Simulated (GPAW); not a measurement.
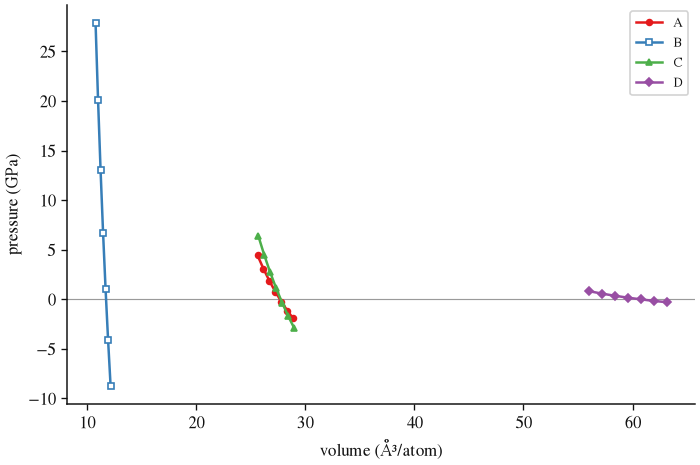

The figure shows the pressure against volume, with one curve for each compound, for CsI, HfN, LaP and SnSe (all in space group Fm-3m (No. 225)). The labels are replaced by letters.

Calculation (GPAW 26.7.0): PAW DFT in plane waves, on a grid or in atomic orbitals, no spin polarisation; energies at scaled volumes of the given cell, shape and fractions fixed, counted from the fit's minimum, third-order Birch-Murnaghan fit. Level: PBE.

| setting | value |
| --- | --- |
| occupations | Fermi–Dirac |
| smearing width | 0.05 eV |
| potentials | GPAW PAW data sets (gpaw data 1.2.1) |

**Which letter stands for which compound?**

A: SnSe; B: HfN; C: LaP; D: CsI.

Note: compensation charges of f shells cut short (LaP).

Timing: 4 timed runs behind this (PBE equation of state; inputs of 2 atoms) needed 99 s to 4.6 min of wall time each, on one thread of various Arm Neoverse processors. The hosts were shared, so the times are rough.
